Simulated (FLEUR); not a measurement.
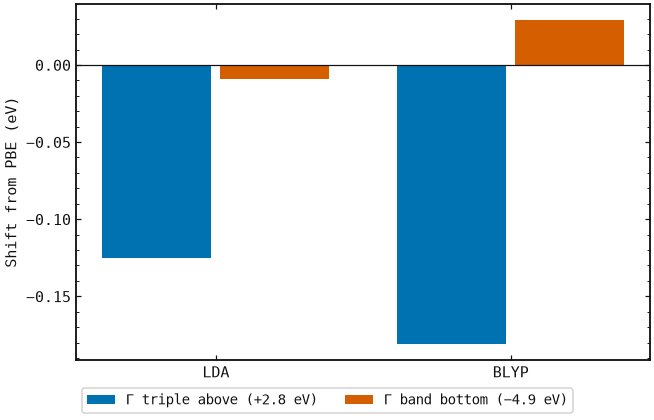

Levels near the Fermi level of bcc Yb, space group Im-3m, 1 atom in the primitive cell (cubic a = 4.303 Å), a metal, by three methods on one cell, as shifts from PBE. Each level is counted from the Fermi level of its run and named by k point, degeneracy (spin aside) and side; the legend gives its PBE energy; the band bottom is the lowest valence level above the core-like shells.

Question: Which method departs most from PBE, and how?

Answer: BLYP: it moves Γ triple above by −0.18 eV and Γ band bottom by +0.03 eV.

Question: How does the occupied bandwidth compare?

Answer: The Fermi level lies 4.93 eV (LDA), 4.90 eV (BLYP) and 4.93 eV (PBE) above the band bottom.

| method | Γ triple above (eV) | Γ band bottom (eV) |
| --- | --- | --- |
| LDA | 2.70 | −4.93 |
| BLYP | 2.64 | −4.90 |
| PBE | 2.83 | −4.93 |

Settings. LDA: all-electron, 9×9×9 k mesh, Fermi-Dirac smearing of 0.05 eV (FLEUR MaX-R8.1 (later development tree)). BLYP: all-electron, 9×9×9 k mesh, Fermi-Dirac smearing of 0.05 eV (FLEUR). PBE: all-electron, 9×9×9 k mesh, Fermi-Dirac smearing of 0.05 eV (FLEUR). No run carries moments or holds spin-orbit coupling.

Spin-orbit coupling is left out, which matters for Yb. Semilocal functionals put the filled 4f levels of Yb too high. This isn't the form of Yb at room conditions, which is fcc. The Fermi levels are those of this mesh and smearing.

Cost: the PBE single point behind this took 2.3 min of wall time on one thread of AMD EPYC 7R43 (Zen 3). The command was `inpgen -f crystal.txt -profile fastHighL; fleur_MPI -warn_only`. The host was shared with other jobs.
